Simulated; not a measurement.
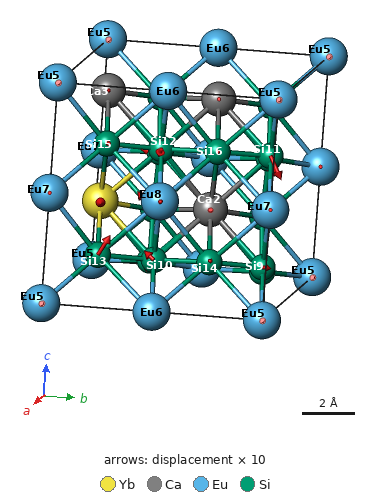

A relaxation of a defect cell of composition Ca3YbEu4Si16. The starting structure is drawn; red arrows show the displacements, 10 times their true length.

The picture is a ball-and-stick view of the cell of the calculation, seen slightly off an axis.

Atoms near the defect were shaken at random by about 0.03 Å in each direction, so part of the fall in energy undoes that.

Theory: DFT PBE, scalar-relativistic, plane waves, PAW.

Input file:
```yaml
crystal:
  lattice:
    - [-2.1373284978, 2.1373284978, -6.7927060007]
    - [8.5493139913, 0.0, 0.0]
    - [0.0, -8.5493139913, 0.0]
  atoms:
    - { symbol: Yb, position: [0.4891463098, 0.1233999732, 0.3733860456], spin: 1.0 }
    - { symbol: Ca, position: [0.5, 0.625, 0.375] }
    - { symbol: Ca, position: [0.5, 0.125, 0.875] }
    - { symbol: Ca, position: [0.5, 0.625, 0.875] }
    - { symbol: Eu, position: [0.0, 0.0, 0.0], spin: 7.31 }
    - { symbol: Eu, position: [0.0, 0.5, 0.0], spin: 7.31 }
    - { symbol: Eu, position: [0.0, 0.0, 0.5], spin: 7.31 }
    - { symbol: Eu, position: [0.0, 0.5, 0.5], spin: 7.31 }
    - { symbol: Si, position: [0.667728842, 0.9142506726, 0.1684726876] }
    - { symbol: Si, position: [0.6705424871, 0.4225292352, 0.1647355838] }
    - { symbol: Si, position: [0.6655806199, 0.9122282716, 0.6726077118] }
    - { symbol: Si, position: [0.6755686856, 0.4196653961, 0.6679250273] }
    - { symbol: Si, position: [0.8250423493, 0.2016734315, 0.2008137662] }
    - { symbol: Si, position: [0.830387408, 0.707596852, 0.207596852] }
    - { symbol: Si, position: [0.8268405691, 0.2050211497, 0.7047459592] }
    - { symbol: Si, position: [0.830387408, 0.707596852, 0.707596852] }
    - { symbol: Si, position: [0.3263493009, 0.8415924698, 0.0757682496] }
    - { symbol: Si, position: [0.3200745149, 0.3305207536, 0.0858602472] }
    - { symbol: Si, position: [0.3360428446, 0.8355149541, 0.5907117799] }
    - { symbol: Si, position: [0.3280897214, 0.3407574174, 0.5801983422] }
    - { symbol: Si, position: [0.1696983183, 0.7904935971, 0.2885179275] }
    - { symbol: Si, position: [0.1746570186, 0.2978686943, 0.2859253497] }
    - { symbol: Si, position: [0.169612592, 0.792403148, 0.792403148] }
    - { symbol: Si, position: [0.169612592, 0.292403148, 0.792403148] }
basis:
  ecutwfc: 420
  xc_grid: 2
kpoints:
  mp_grid: { grid: [3, 3, 3], shift: [0.0, 0.0, 0.0] }
hamiltonian:
  xc: pbe
scf:
  occupations: { method: gaussian, width: 0.05 }
  lower_state_search: "off"
output:
  forces: true
  stress: false
  eigenvalues: true
  populations: true
  hubbard: { sites: [{ species: Eu, l: f }, { species: Yb, l: f }] }
  write_density: true
  write_potential: true
  elf: true
  volumetric_format: npy
magnetization:
  spin_polarized: true
relax:
  adjacent_minimum: "off"
  f_tol: 0.03
  max_steps: 40
checkpoint:
  read: start.run
  write: ck
  compress: false
  write_wavefunctions: false
  write_every: 100000
```

Command:
```bash
dft run input.yaml --threads 8 --pin off --max-ram 14336MiB --backend cpu --events-out ev --progress --plain --runs-dir out
```

Atoms of which element are displaced furthest, and by how much?

Silicon: up to 0.11 Å, against 0.07 Å for ytterbium.

What happened in the run?

After 3 accepted moves (4 points after the start) the energy has fallen by 0.283 eV per cell of the calculation. Largest force component: 1.1 eV/Å at the start, 0.023 eV/Å at the end. The line search rejected the trial step at point 3 of the run. Si11 moves most: 0.11 Å along [1 2 −3]. Largest moves by element: Si 0.11 Å, Yb 0.07 Å, Eu 0.03 Å, Ca 0.02 Å. The lattice vectors keep their values. Near-neighbour distances that change, for instance: Si18–Si22 2.250 → 2.397 Å, Si19–Si21 2.498 → 2.391 Å, Eu7–Si22 3.315 → 3.213 Å, Yb1–Si11 3.310 → 3.208 Å.

Limits of the set-up: the periodic images lie only 7.4 Å apart, so the values are limited by the cell's size; 4f states are treated without a Hubbard U.

Run time: the PBE relaxation behind this (24 atoms in its input) took 6 min of wall time on 8 threads of Arm Neoverse V2, with a peak memory of 3.5 GiB. The host was shared, so the time is rough. The program was a development build.
